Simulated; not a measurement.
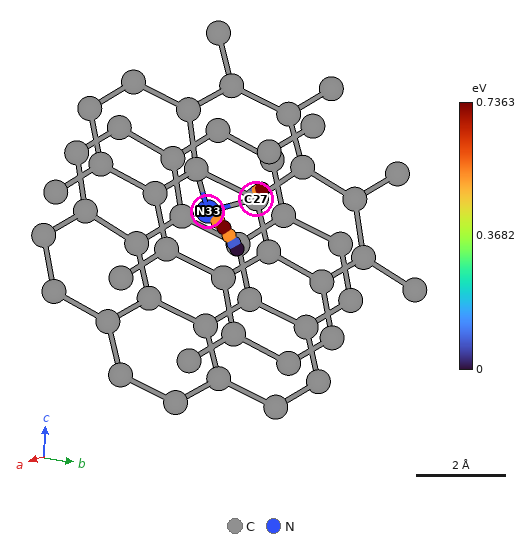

NEB run on a defect cell of composition C32N (33 atoms in the cell). Images are numbered from 0 (start) to 6 (end). The start is drawn whole; smaller spheres mark the moving atoms (C, N) in the later images, joined by lines and coloured by the energy of the image relative to the start. Style: ball-and-stick. Shown: the atoms within 4.7 Å of the middle of the path, slightly off an axis. The atoms that move most are ringed. Bonds to atoms that aren't drawn are left out.

All numbers below come from DFT PBE+D3(BJ), scalar-relativistic, plane waves, PAW. Settings: plane-wave cutoff 420 eV; k-point mesh 2 × 2 × 2; Gaussian smearing 0.02 eV; spin collinear; 5 movable images; climbing image.

### Describe the path and its energy.

The N atom travels furthest, 1.09 Å from end to end, along [0 1 −1], on a path that bends up to 0.17 Å away from the straight line. At the highest image its nearest neighbour (C) is 1.49 Å away, against 1.44 Å at the start, and the surrounding atoms stand up to 0.33 Å off the mean of their end positions. Breaking: C–N (1.45 → 2.35 Å). Forming: C–N (2.35 → 1.45 Å). The barrier is about 0.74 eV in both directions, with image 3 at the top; the ends have the same energy. The band converged in 16 iterations, with a climbing image at the top.

Limits of the set-up: the periodic images lie only 6.6 Å apart, so the values are limited by the cell's size.

Cost: 13 min on 4 threads of Intel(R) Xeon(R) Platinum 8259CL CPU @ 2.50GHz (Skylake/Cascade Lake) (shared host), peak memory 1.6 GiB.
